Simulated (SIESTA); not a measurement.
## GeSb$_{4}$Te$_{4}$: 7 runs along one coordinate

System: GeSb$_{4}$Te$_{4}$ (9 atoms in the cell).
Method: Kohn-Sham DFT of a periodic cell, LDA, PseudoDojo 0.4 standard, converted to PSML, no spin polarisation (SIESTA 5.4.2).

The 7 runs differ only in the geometry, by an even scaling of the cell at fixed fractional positions. The structure derives from a Materials Project entry.

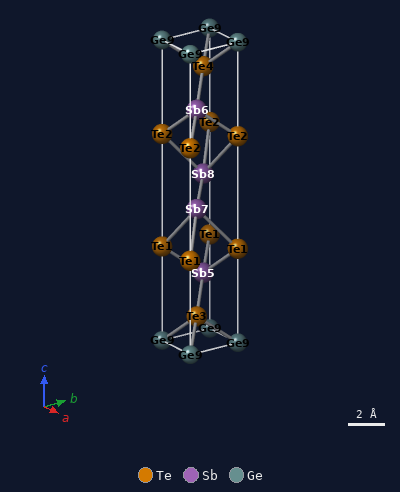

Figure 1. The structure of run 4 (ball-and-stick view of the cell of the calculation, seen slightly off an axis; atoms are numbered from 1 in the order of the input). An atom can appear more than once, as a periodic image.

**Input of run 4**
```
SystemName                      GeSb4Te4
SystemLabel                     GeSb4Te4
NumberOfSpecies                 3
NumberOfAtoms                   9
%block ChemicalSpeciesLabel
  1  52 Te
  2  51 Sb
  3  32 Ge
%endblock ChemicalSpeciesLabel

LatticeConstant                 1.0 Ang
%block LatticeVectors
     4.3342494749     0.0000000000     0.0000000000
    -2.1671247374     3.7535701516     0.0000000000
     0.0000000000     0.0000000000    17.3673160000
%endblock LatticeVectors
AtomicCoordinatesFormat         Fractional
%block AtomicCoordinatesAndAtomicSpecies
     0.0000000000     0.0000000000     0.3127790000  1  Te
     0.0000000000     0.0000000000     0.6872210000  1  Te
     0.6666666667     0.3333333333     0.0982000000  1  Te
     0.3333333333     0.6666666667     0.9018000000  1  Te
     0.3333333333     0.6666666667     0.2142100000  2  Sb
     0.6666666667     0.3333333333     0.7857900000  2  Sb
     0.6666666667     0.3333333333     0.4554800000  2  Sb
     0.3333333333     0.6666666667     0.5445200000  2  Sb
     0.0000000000     0.0000000000     0.0000000000  3  Ge
%endblock AtomicCoordinatesAndAtomicSpecies

%block kgrid.MonkhorstPack
    5   0   0  0.0
    0   5   0  0.0
    0   0   2  0.0
%endblock kgrid.MonkhorstPack
XC.Functional                   LDA
XC.Authors                      PW92
PAO.BasisSize                   DZP
PAO.EnergyShift                 0.003 Ry
Mesh.Cutoff                     800 Ry
OccupationFunction              FD
ElectronicTemperature           0.05 eV
MaxSCFIterations                120
SCF.MustConverge                false
SCF.Mixer.Method                Pulay
SCF.Mixer.Weight                0.25
SCF.Mixer.History               8
SCF.DM.Tolerance                5.0e-05
SCF.H.Tolerance                 1.0e-03 eV
WriteForces                     true
Charge.Mulliken                 end
%block PAO.Basis
  Te 4
  n=5 0 2
    5.613 0.000
  n=5 1 2
    7.253 0.000
  n=4 2 2
    3.260 0.000
  n=5 2 1
    7.253
  Sb 4
  n=5 0 2
    5.972 0.000
  n=5 1 2
    7.827 0.000
  n=4 2 2
    3.490 0.000
  n=5 2 1
    7.827
  Ge 4
  n=4 0 2
    5.960 0.000
  n=4 1 2
    8.098 0.000
  n=3 2 2
    3.189 0.000
  n=4 2 1
    8.098
%endblock PAO.Basis
```

Command:
```bash
siesta GeSb4Te4.fdf > GeSb4Te4.out 2>&1
```

Run 3 differs from it as follows:
```diff
-     4.3342494749     0.0000000000     0.0000000000
-    -2.1671247374     3.7535701516     0.0000000000
-     0.0000000000     0.0000000000    17.3673160000
+     4.3051596758     0.0000000000     0.0000000000
+    -2.1525798378     3.7283776466     0.0000000000
+     0.0000000000     0.0000000000    17.2507533201
```

**Results, with one run withheld**

```tsv
run	volume per atom (Å³)	free energy per atom, from the lowest run given (meV)	pressure (GPa)	gap on the mesh (eV)
1	29.510	0.61	0.79	0.00
2	30.138	0.00	−0.45	0.04
3	30.766	?	?	?
4	31.394	12.02	−2.53	0.10
5	32.022	23.72	−3.41	0.13
6	32.650	38.66	−4.20	0.16
7	33.278	56.49	−4.89	0.18
```

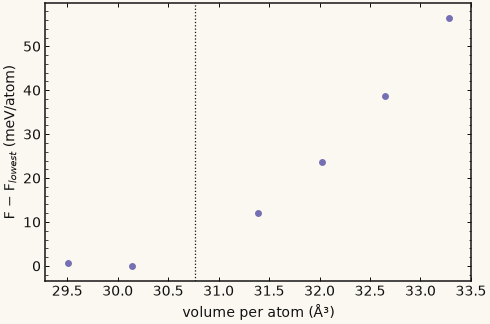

Figure 2. Free energy per atom of the runs given; the dotted line marks run 3.

Fit the runs given and predict run 3.

A cubic polynomial in V^(−2/3) (the Birch–Murnaghan form), fitted to the 6 runs given, misses them by under 0.01 meV per atom. With x = V^(−2/3) − 0.10036 Å⁻², it reads F = 12.97 − 7697.8 x + 1.1039e+06 x² + 2.7023e+06 x³ (meV per atom). At run 3 it gives 3.97 meV per atom, and the run itself gives 3.97. The slope of the fit gives a pressure −dF/dV of −1.55 GPa there, and the run prints −1.55 GPa. The fit has its minimum at 29.901 Å³ per atom, where V d²F/dV² gives 58.1 GPa. Cell shape and fractional positions are held, so this is the stiffness under even scaling; the relaxed bulk modulus wasn't computed. The gap on the mesh goes, without turning, from 0.00 eV in run 1 to 0.18 eV in run 7; run 3 has 0.07 eV. These are gaps of this functional on this mesh, which can miss the band edges; they aren't the measured gap.

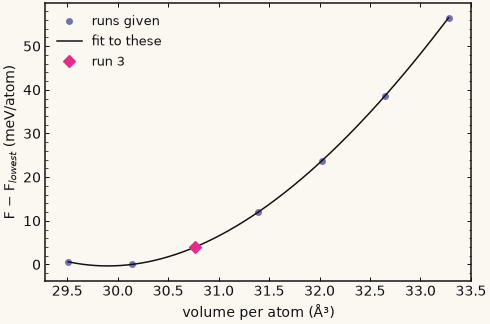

Figure 3. The fit and the withheld run.

**Some lines of the output (run 3)**
```
[...]
outcell: Cell volume (Ang**3)        :    276.8963
stepf: Fermi-Dirac step function
siesta: Etot    =    -23689.753093
siesta: FreeEng =    -23689.759167
        iscf     Eharris(eV)        E_KS(eV)     FreeEng(eV)     dDmax    Ef(eV) dHmax(eV)
siesta: E_KS(eV) =           -23690.5573
siesta: E_KS - E_eggbox =    -23690.5573
siesta: Etot    =    -23690.557273
siesta: FreeEng =    -23690.568126
siesta:         Fermi =      -4.095318
siesta: Cell volume =        276.896346 Ang**3
    Orbital volume contribution        =           9.225579 eV
```

Notes: Points of doubt noted for this run: mulliken charges of long orbitals. With a small basis of atomic orbitals these values can differ much from converged plane-wave results.

Cost: 7 timed runs behind this (LDA single point; inputs of 9 atoms) took 2.2 to 2.6 min of wall time each (median 2.5 min), on one thread of Arm Neoverse V2. Launch command of the longest: `siesta < GeSb4Te4.fdf > GeSb4Te4.out 2>&1`. The hosts were shared with other jobs, which can slow a run.
